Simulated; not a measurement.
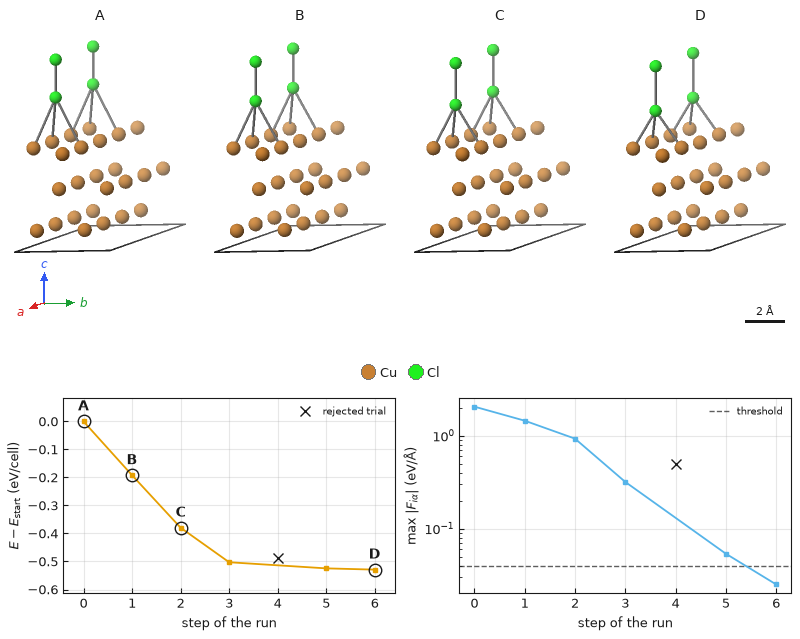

Frames of a constrained relaxation of a slab of composition Cu₆Cl (cut from the Fm-3m phase), marked on the history of the run. A ball-and-stick model of the 2 × 1 repeat of the cell, outlined in the plane, without the vacuum, seen slightly off an axis.

Case: 1 Cl2 a cell, upright, over a hollow Cu-Cu-Cu site. The slab is the (1 1 1) face of Cu with Cl2 on it. 4 atoms are held fixed.

Theory: DFT PBE+D3(BJ), scalar-relativistic, plane waves, PAW.

Input file:
```yaml
crystal:
  lattice:
    - [5.0393684366, 0.0, 0.0]
    - [-2.5196842183, 4.3642210851, 0.0]
    - [0.0, 0.0, 24.1127270985]
  atoms:
    - { symbol: Cu, position: [0.3333333333, 0.1666666667, 0.3317749986] }
    - { symbol: Cu, position: [0.3333333333, 0.6666666667, 0.3317749986] }
    - { symbol: Cu, position: [0.8333333333, 0.1666666667, 0.3317749986] }
    - { symbol: Cu, position: [0.8333333333, 0.6666666667, 0.3317749986] }
    - { symbol: Cu, position: [0.6666666667, 0.3333333333, 0.4176965048] }
    - { symbol: Cu, position: [0.6666666667, 0.8333333333, 0.4176965048] }
    - { symbol: Cu, position: [0.1666666667, 0.3333333333, 0.4176965048] }
    - { symbol: Cu, position: [0.1666666667, 0.8333333333, 0.4176965048] }
    - { symbol: Cu, position: [0.0, 0.5, 0.5036162783] }
    - { symbol: Cu, position: [0.0, 0.0, 0.5036162783] }
    - { symbol: Cu, position: [0.5, 0.5, 0.5036162783] }
    - { symbol: Cu, position: [0.5, 0.0, 0.5036162783] }
    - { symbol: Cl, position: [0.3333333333, 0.1666666667, 0.6097842779] }
    - { symbol: Cl, position: [0.3333333333, 0.1666666667, 0.692649231] }
basis:
  ecutwfc: 420
kpoints:
  mp_grid: { grid: [4, 4, 1] }
hamiltonian:
  xc: pbe
  dispersion: d3bj
scf:
  occupations: { method: gaussian, width: 0.1 }
output:
  forces: true
  eigenvalues: true
  write_density: true
  write_potential: true
  elf: true
  volumetric_format: npy
relax:
  adjacent_minimum: "off"
  f_tol: 0.04
  max_steps: 100
  constraints: [{ sites: [0, 1, 2, 3] }]
efield:
  axis: 3
  dipole_correction: true
  ramp_width: 0.04
```

Command:
```bash
dft run input.yaml --threads 4 --pin off --max-ram 10240MiB --backend cpu --events-out ev --progress --plain --runs-dir out
```

### Describe the path.

Cl13 moves most: 0.71 Å along the normal (−c). Largest moves by element: Cl 0.71 Å, Cu 0.09 Å. The cell doesn't change. Among the contacts that change: Cu10–Cl13 2.944 → 2.377 Å, Cl13–Cl14 1.998 → 2.363 Å, Cu5–Cu9 2.531 → 2.471 Å, Cu6–Cu10 2.531 → 2.490 Å. The energy falls by 0.529 eV per cell of the calculation in 5 accepted moves (6 points after the start). Largest force component: 2.1 eV/Å at the start, 0.025 eV/Å at the end. The line search rejected the trial step at point 4 of the run, counted from 0. From step 0 to 1: Cl13 moves most (0.19 Å), energy −0.192 eV per cell of the calculation. From step 1 to 2: Cl13 moves most (0.19 Å), energy −0.187 eV per cell of the calculation. From step 2 to 6: Cl13 moves most (0.32 Å), energy −0.150 eV per cell of the calculation.

```json
{"step": "0", "E − E(0), meV/atom": "0.00", "largest force component, eV/Å": "2.0504", "note": ""}
{"step": "1", "E − E(0), meV/atom": "-13.72", "largest force component, eV/Å": "1.4478", "note": ""}
{"step": "2", "E − E(0), meV/atom": "-27.10", "largest force component, eV/Å": "0.9279", "note": ""}
{"step": "3", "E − E(0), meV/atom": "-35.91", "largest force component, eV/Å": "0.3175", "note": ""}
{"step": "4", "E − E(0), meV/atom": "-34.71", "largest force component, eV/Å": "0.4928", "note": "rejected"}
{"step": "5", "E − E(0), meV/atom": "-37.47", "largest force component, eV/Å": "0.0536", "note": ""}
{"step": "6", "E − E(0), meV/atom": "-37.79", "largest force component, eV/Å": "0.0250", "note": ""}
```

Limits of the set-up: the periodic images lie only 5.0 Å apart, so the values are limited by the cell's size.

The PBE+D3(BJ) relaxation behind this (14 atoms in its input) took 3.3 min of wall time on 4 threads of Arm Neoverse N1, with a peak memory of 1.4 GiB. The host was shared with other jobs. The program was a development build.
